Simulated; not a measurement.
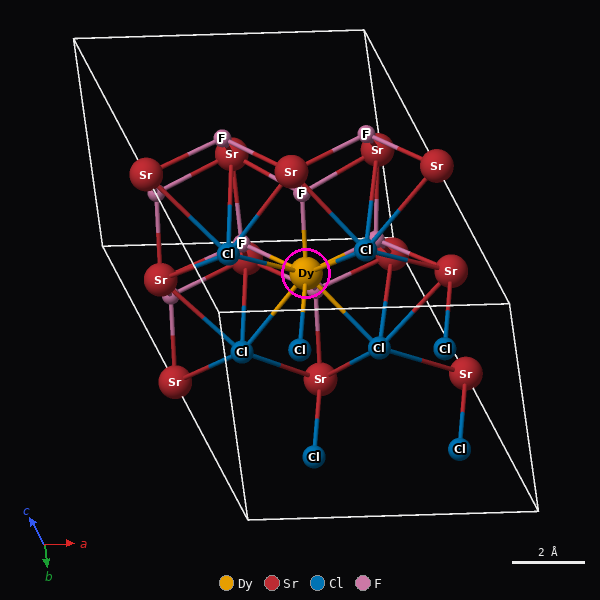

The crystal in a ball-and-stick representation, seen from a general direction. Thin lines show the supercell, with boundary atoms drawn in all their periodic places. The host is SrClF, in a cell of 24 sites, and the cell carries a charge of +1. A ring marks the defect's site.

Question: Spot the defect.

Answer: Dysprosium on a strontium site (a substitutional impurity). It is bonded to five Cl and four F (about 2.9 to 3.0 Å to Cl, 2.3 Å to F).

The atoms were relaxed in the host's cell with DFT PBEsol+U, scalar-relativistic, plane waves, PAW.

Cost: the PBEsol+U relaxation behind this (24 atoms in its input) needed 63 s on 8 threads of Intel Xeon Platinum 8488C (Sapphire Rapids), with a peak memory of 2.7 GiB. The machine was shared, and the program was a development build.
